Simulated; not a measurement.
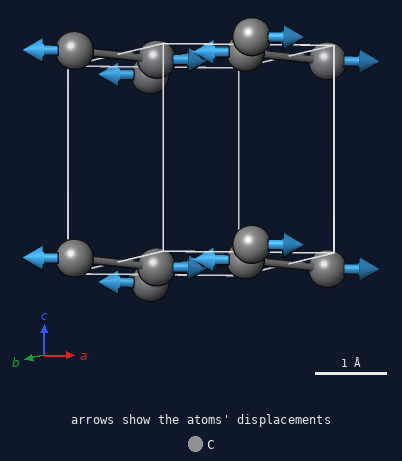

Phonons of solid C relaxed at 15 GPa, at the zone centre. The optical levels lie at 874, 1599 (×2) cm⁻¹. One mode is drawn. The blue arrows give the relative displacements of the atoms. The picture is a ball-and-stick view of the cell of the calculation, seen from a free direction.

Computed with DFT PBE+D3(BJ), scalar-relativistic, plane waves, PAW. Set-up: plane-wave cutoff 420 eV; k-point mesh 18 × 18 × 12; occupations fermi dirac; smearing width 0.15 eV; target pressure 15 GPa; no spin polarisation.

The frequencies depend somewhat on the k-mesh and the smearing.

Q: Which of these frequencies is the drawn mode's?

A: The level at 1599 cm⁻¹. This is the E₂g mode (doubly degenerate; one member of the set is drawn), the highest optical level, Raman-active by symmetry. All motion is along a; atoms of one kind move against one another, with no net shift of their sublattice; it stretches short C–C bonds (1.41 Å).

Run time: the PBE+D3(BJ) phonon run behind this needed 10 s of wall time on one thread of Intel Xeon 6975P-C (Granite Rapids), with a peak memory of 0.56 GiB. The host was shared, and the program was a development build.
